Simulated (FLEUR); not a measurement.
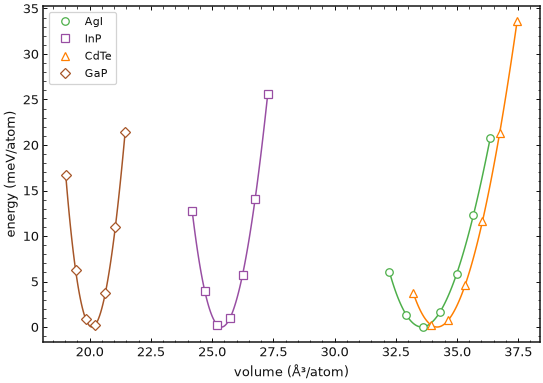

Caption: Energy against volume, with one curve for each compound, for AgI, CdTe, GaP and InP (all in space group P6_3mc (No. 186)).

Settings that differ: AgI: k mesh 7×7×4; InP: k mesh 7×7×4; CdTe: k mesh 7×7×4; GaP: k mesh 8×8×4.

The fitted equilibrium volumes, smallest first, are GaP 20.095, InP 25.379, AgI 33.567, CdTe 34.188 Å³/atom. The fitted bulk moduli, smallest first, are AgI 34.0, CdTe 41.0, InP 66.6, GaP 84.7 GPa.

Computed with FLEUR MaX-R8.1 (later development tree): all-electron LAPW DFT, no spin polarisation; energies at scaled volumes of the given cell, shape and fractions fixed, counted from the fit's minimum, third-order Birch-Murnaghan fit. Level: PBEsol.

- occupations: Fermi–Dirac
- smearing width: 0.05 eV
- potentials: all electron

Caveats: the atomic fractions, and in a volume scan the shape, are frozen while scaling, which makes layered, chain and framework solids too stiff.
